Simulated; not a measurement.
# Nudged elastic band, with input and output: Zr$_{8}$HS$_{16}$ (charge −1) (part 3 of 3)

The same run, continued: Zr$_{8}$HS$_{16}$ (defect cell, 25 atoms in the cell, total charge −1); DFT PBE, scalar-relativistic, plane waves, PAW, no spin polarisation; cutoff 420 eV, 2×2×2 k-mesh, Gaussian smearing of 0.02 eV. The structure derives from a Materials Project entry. It belongs to a series of runs on one base structure; here: climbing-image band for the jump of H by 2.41 A.

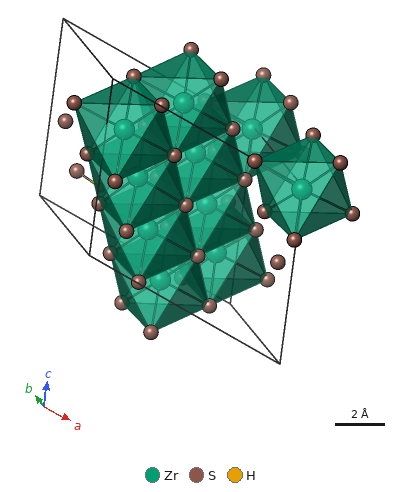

The input geometry (polyhedral view of the cell of the calculation, seen slightly off an axis; polyhedra are completed across the faces of the cell). An atom can appear more than once, as a periodic image.

### Output, continued
```
--- NEB band (5 images, 9 band iterations, 242 SCF iterations) ---
  forward barrier  = 0.741147 eV
  backward barrier = 0.741147 eV
  lagrangian_above_aufbau_ev (what the smearing adds, to first order; not taken off the barriers): saddle image -0.000080 eV, end points -0.000000 and -0.000000 eV
  climbing image's point = of an order that was not read
  energies are F+E_penalty+E_count in eV, relative to image 0
  image     s (Å)  Δ vs image 0  max|band force component| (eV/Å)
      0    0.0000      0.000000                                 —
      1    0.7570      0.145375                          4.194e-2
  *   2    1.5139      0.741147                          1.509e-2
      3    2.2709      0.145375                          4.194e-2
      4    3.0279     -0.000000                                 —
  climbing-image geometry (image 2):
  cell:  # Å, volume = 635.8534 Å³
    - [5.5278124674, -3.1914840161, 6.7579086874]
    - [5.5278124674, -3.1914840161, -6.7579086874]
    - [-1.8426041558, 9.5744520483, 0.0]
  atoms:
    - { symbol: Zr, position: [0.007194616589215948, -0.00945058709544985, -0.001696217633470865] }
    - { symbol: Zr, position: [0.4955963802361482, 0.5101667424154501, 0.004269125276504526] }
    - { symbol: Zr, position: [0.36780559810261676, 0.3844506653829745, 0.2516963148430493] }
    - { symbol: Zr, position: [0.26545931713022514, 0.23965171667368382, 0.5031832858106888] }
    - { symbol: Zr, position: [0.10954075511853313, 0.13534835559052483, 0.7468168206285948] }
    - { symbol: Zr, position: [0.8794036131670446, 0.8648332296616164, 0.24573095840449738] }
    - { symbol: Zr, position: [0.7495352683838897, 0.7533501400605745, 0.5009401278278333] }
    - { symbol: Zr, position: [0.6254645555128382, 0.6216496648369014, 0.7490596041943784] }
    - { symbol: S, position: [0.6060179085538491, 0.824382555497027, 0.2528536275134004] }
    - { symbol: S, position: [0.10132733725149715, 0.30264258127417243, 0.25053295738153986] }
    - { symbol: S, position: [0.980865206085688, 0.18660476434018247, 0.4901733189771764] }
    - { symbol: S, position: [0.8473783099506154, 0.06847251249515268, 0.7561204613631276] }
    - { symbol: S, position: [0.7322539399752878, 0.9357674986428287, 0.0008031916911088732] }
    - { symbol: S, position: [0.4779308323962411, 0.6990185869643458, 0.508091831143277] }
    - { symbol: S, position: [0.3450893044883275, 0.5545738678658485, 0.7366170827159921] }
    - { symbol: S, position: [0.2227528164992287, 0.49010998005782436, 0.02775292296630613] }
    - { symbol: S, position: [0.15224714469395578, 0.8848902748921827, 0.22224722906307803] }
    - { symbol: S, position: [0.6427460648003036, 0.4392322882365663, 0.2491966967645173] }
    - { symbol: S, position: [0.5276216457198699, 0.30652727317917294, 0.49387936018133155] }
    - { symbol: S, position: [0.39413485180173374, 0.18839530464700355, 0.7598268206205185] }
    - { symbol: S, position: [0.27367295968997624, 0.07235761556536041, -0.0005328135182941784] }
    - { symbol: S, position: [0.029910666883166515, 0.8204261385334182, 0.5133830516461442] }
    - { symbol: S, position: [0.8970690523562306, 0.6759814305812799, 0.741908016400036] }
    - { symbol: S, position: [0.76898198550243, 0.5506174164271609, -0.0028536862096368854] }
    - { symbol: H, position: [0.18749986911108835, 0.6874999832741986, 0.12499991194830246] }
```

### The last band as extended XYZ (Å, eV, eV/Å)
```
25
Lattice="5.5278 -3.1915 6.7579 5.5278 -3.1915 -6.7579 -1.8426 9.5745 0.0000" Properties=species:S:1:pos:R:3:forces:R:3 image=0 energy=-47950.02362
Zr   -0.0016   -0.1266   -0.0370    0.0010   0.0032   0.0017
Zr    5.5193   -3.1671    0.0306   -0.0031  -0.0037  -0.0012
Zr    3.6740    0.0063    0.0058    0.0084  -0.0038  -0.0025
Zr    1.9518    3.2564   -0.0374   -0.0024  -0.0023   0.0023
Zr    0.0027    6.3537   -0.0043    0.0008   0.0055   0.0008
Zr    9.1068   -3.1300   -0.0518   -0.0070   0.0042   0.0023
Zr    7.3451   -0.0048    0.0305    0.0026   0.0064  -0.0013
Zr    5.5545    3.2041   -0.0038   -0.0027  -0.0044   0.0007
S     7.3377   -2.1089   -1.5106   -0.0042   0.0037   0.0074
S     1.8377    1.0664   -1.4243   -0.0079   0.0064   0.0002
S     5.5360    1.0416    5.3280   -0.0005   0.0004   0.0008
S     3.6856    4.2200    5.2609   -0.0033   0.0008   0.0015
S     9.2361   -5.3154   -1.4298    0.0014   0.0027   0.0011
S     5.5337    1.0555   -1.4635   -0.0008   0.0038   0.0004
S     3.7164    4.2726   -1.4970   -0.0024   0.0037   0.0011
S     3.6955   -2.1289   -1.4637   -0.0037   0.0014   0.0003
S     5.5237   -1.0606   -5.3273    0.0154  -0.0117  -0.0035
S     5.5048   -1.0501    1.4906   -0.0062   0.0015   0.0026
S     3.6925    2.1404    1.4543    0.0028  -0.0017  -0.0018
S     1.8433    5.3220    1.4820    0.0054  -0.0023  -0.0007
S     1.8354   -1.0761    1.4544    0.0027  -0.0043  -0.0030
S     3.6810    2.1195   -5.3003   -0.0006  -0.0080  -0.0004
S     7.3688    2.1261    1.4823    0.0020  -0.0057  -0.0014
S     7.3756   -4.2468    1.4578    0.0062   0.0019  -0.0003
H     5.5029   -1.0484   -3.9663   -0.0041   0.0024  -0.0074
25
Lattice="5.5278 -3.1915 6.7579 5.5278 -3.1915 -6.7579 -1.8426 9.5745 0.0000" Properties=species:S:1:pos:R:3:forces:R:3 image=1 energy=-47949.87824
Zr   -0.0046   -0.0707    0.0232   -0.0072  -0.0421  -0.0541
Zr    5.5516   -3.1673   -0.0312   -0.0276   0.0008   0.0569
Zr    3.6884    0.0089   -0.0564   -0.0174  -0.0061   0.0540
Zr    1.9171    3.2434    0.1307    0.0265   0.0197  -0.0398
Zr    0.0033    6.3729   -0.0994    0.0057   0.0022   0.0640
Zr    9.1507   -3.1625    0.0160   -0.0308   0.0193  -0.0506
Zr    7.3746    0.0048   -0.0087   -0.0121  -0.0083   0.0153
Zr    5.5417    3.1998    0.0165    0.0070  -0.0001  -0.0006
S     7.3985   -2.1297   -1.5067   -0.0374   0.0002  -0.0110
S     1.8083    1.1166   -1.3689    0.0150   0.0036   0.0034
S     5.5660    0.9979    5.3677   -0.0010   0.0055   0.0104
S     3.6830    4.2815    5.2452    0.0025  -0.0284  -0.0030
S     9.2214   -5.3164   -1.4053   -0.0099  -0.0057  -0.0056
S     5.5536    1.0883   -1.4878   -0.0261  -0.0160   0.0127
S     3.6499    4.2165   -1.4353    0.0045   0.0095  -0.0016
S     3.7417   -2.1007   -1.5701   -0.0931  -0.0644   0.1461
S     5.4089   -1.1334   -5.1201    0.0286   0.0167  -0.0540
S     5.5218   -1.0569    1.4258   -0.0120  -0.0069   0.0351
S     3.7174    2.0921    1.4865   -0.0060   0.0045   0.0048
S     1.8328    5.3989    1.4563    0.0010  -0.0104   0.0488
S     1.8815   -1.0924    1.4063   -0.0273  -0.0031   0.0353
S     3.7153    2.1623   -5.3325   -0.0287  -0.0217   0.0118
S     7.3556    2.1013    1.4871    0.0067   0.0057   0.0021
S     7.3440   -4.2435    1.4683    0.0149  -0.0081   0.0039
H     4.9884   -1.3663   -3.8164    0.2241   0.1336  -0.2844
25
Lattice="5.5278 -3.1915 6.7579 5.5278 -3.1915 -6.7579 -1.8426 9.5745 0.0000" Properties=species:S:1:pos:R:3:forces:R:3 image=2 energy=-47949.28247
Zr   -0.0093   -0.0090    0.1125   -0.0102   0.0069   0.0086
Zr    5.5518   -3.1690   -0.0985   -0.0027   0.0116  -0.0011
Zr    3.6946    0.0090   -0.1125    0.0102  -0.0069  -0.0086
Zr    1.8650    3.2056    0.1744    0.0068   0.0151  -0.0125
Zr   -0.0224    6.3688   -0.1744   -0.0068  -0.0151   0.0125
Zr    9.1890   -3.2140    0.0985    0.0027  -0.0116   0.0011
Zr    7.3846   -0.0002   -0.0258   -0.0087  -0.0043  -0.0056
Zr    5.5136    3.1917    0.0258    0.0087   0.0043   0.0056
S     7.4411   -2.1442   -1.4757   -0.0001  -0.0069   0.0008
S     1.7714    1.1095   -1.3605   -0.0001   0.0058   0.0001
S     5.5504    0.9672    5.3675   -0.0071  -0.0018   0.0037
S     3.6694    4.3165    5.2638   -0.0008  -0.0059   0.0057
S     9.2190   -5.3158   -1.3753    0.0027   0.0055   0.0028
S     5.5697    1.1085   -1.4941    0.0005   0.0035   0.0050
S     3.6159    4.1814   -1.4157   -0.0065  -0.0076   0.0092
S     3.8894   -2.0094   -1.8068    0.0081   0.0013  -0.0091
S     5.3236   -1.1821   -4.9511   -0.0081  -0.0013   0.0091
S     5.5218   -1.0672    1.3753   -0.0027  -0.0055  -0.0028
S     3.7010    2.0665    1.4941    0.0008   0.0059  -0.0057
S     1.8201    5.4158    1.3904    0.0071   0.0018  -0.0037
S     1.9138   -1.1095    1.3605    0.0001  -0.0058  -0.0002
S     3.7545    2.2015   -5.3422    0.0065   0.0076  -0.0092
S     7.3285    2.0830    1.4941   -0.0005  -0.0035  -0.0050
S     7.2998   -4.2388    1.4757    0.0001   0.0069  -0.0008
H     4.6065   -1.5957   -3.3790    0.0000   0.0000   0.0000
25
Lattice="5.5278 -3.1915 6.7579 5.5278 -3.1915 -6.7579 -1.8426 9.5745 0.0000" Properties=species:S:1:pos:R:3:forces:R:3 image=3 energy=-47949.87824
Zr   -0.0032   -0.0089    0.0564    0.0174   0.0061  -0.0540
Zr    5.5901   -3.2205   -0.0160    0.0308  -0.0193   0.0506
Zr    3.6898    0.0707   -0.0232    0.0072   0.0421   0.0541
Zr    1.8393    3.2015    0.0994   -0.0057  -0.0022  -0.0640
Zr   -0.0745    6.3310   -0.1307   -0.0265  -0.0197   0.0398
Zr    9.1893   -3.2157    0.0312    0.0276  -0.0008  -0.0569
Zr    7.3566   -0.0083   -0.0165   -0.0070   0.0001   0.0006
Zr    5.5236    3.1866    0.0087    0.0121   0.0083  -0.0153
S     7.3968   -2.1394   -1.4683   -0.0149   0.0081  -0.0039
S     1.8037    1.0924   -1.4063    0.0272   0.0031  -0.0353
S     5.5376    0.9841    5.3016   -0.0010   0.0104  -0.0488
S     3.6531    4.2909    5.2714    0.0060  -0.0045  -0.0048
S     9.2191   -5.3261   -1.4258    0.0120   0.0069  -0.0351
S     5.5426    1.0902   -1.4871   -0.0067  -0.0057  -0.0021
S     3.6551    4.2207   -1.4255    0.0287   0.0217  -0.0118
S     3.8041   -2.0581   -1.6378   -0.0286  -0.0167   0.0540
S     5.4713   -1.0908   -5.1879    0.0931   0.0644  -0.1461
S     5.5194   -1.0666    1.4053    0.0099   0.0057   0.0056
S     3.6874    2.1015    1.5128   -0.0025   0.0284   0.0030
S     1.8044    5.3851    1.3902    0.0010  -0.0055  -0.0104
S     1.8769   -1.1166    1.3689   -0.0150  -0.0035  -0.0034
S     3.7205    2.1664   -5.3226   -0.0045  -0.0095   0.0016
S     7.3446    2.1032    1.4878    0.0261   0.0160  -0.0127
S     7.3423   -4.2533    1.5067    0.0374  -0.0002   0.0110
H     4.2246   -1.8252   -2.9415   -0.2241  -0.1336   0.2844
25
Lattice="5.5278 -3.1915 6.7579 5.5278 -3.1915 -6.7579 -1.8426 9.5745 0.0000" Properties=species:S:1:pos:R:3:forces:R:3 image=4 energy=-47950.02362
Zr    0.0112   -0.0063   -0.0058   -0.0084   0.0038   0.0025
Zr    5.6341   -3.2529    0.0518    0.0070  -0.0042  -0.0023
Zr    3.6869    0.1266    0.0370   -0.0010  -0.0032  -0.0017
Zr    1.8399    3.2208    0.0043   -0.0008  -0.0055  -0.0008
Zr   -0.1092    6.3181    0.0374    0.0024   0.0023  -0.0023
Zr    9.2215   -3.2159   -0.0306    0.0031   0.0037   0.0012
Zr    7.3437   -0.0126    0.0038    0.0027   0.0044  -0.0007
Zr    5.5532    3.1963   -0.0305   -0.0026  -0.0064   0.0013
S     7.3652   -2.1361   -1.4578   -0.0062  -0.0019   0.0003
S     1.8498    1.0761   -1.4544   -0.0027   0.0043   0.0030
S     5.5271    1.0609    5.2759   -0.0054   0.0023   0.0007
S     3.6779    4.2426    5.3036   -0.0028   0.0017   0.0018
S     9.2360   -5.3329   -1.4906    0.0062  -0.0015  -0.0026
S     5.5295    1.0654   -1.4823   -0.0020   0.0057   0.0014
S     3.6895    4.2634   -1.4576    0.0006   0.0080   0.0004
S     3.6893   -2.1309   -1.4306   -0.0154   0.0117   0.0035
S     5.5175   -1.0626   -5.2942    0.0037  -0.0014  -0.0003
S     5.5048   -1.0676    1.4298   -0.0014  -0.0027  -0.0011
S     3.6848    2.1629    1.4970    0.0033  -0.0008  -0.0015
S     1.8344    5.3414    1.4299    0.0005  -0.0004  -0.0008
S     1.8475   -1.0664    1.4243    0.0079  -0.0064  -0.0002
S     3.6541    2.1103   -5.2609    0.0024  -0.0037  -0.0011
S     7.3646    2.1360    1.4635    0.0008  -0.0038  -0.0004
S     7.4031   -4.2741    1.5106    0.0042  -0.0037  -0.0074
H     3.7101   -2.1430   -2.7917    0.0041  -0.0024   0.0074
```

Timing: the PBE path search behind this (25 atoms in its input) took 2.6 min (wall time) on 4 threads of Intel Xeon 6975P-C (Granite Rapids), with a peak memory of 2.8 GiB. Command: `dft run input.yaml --threads 4 --pin off --max-ram 10240MiB --backend cpu --events-out ev --progress --plain --runs-dir out`. The host was shared, and the program was a development build.
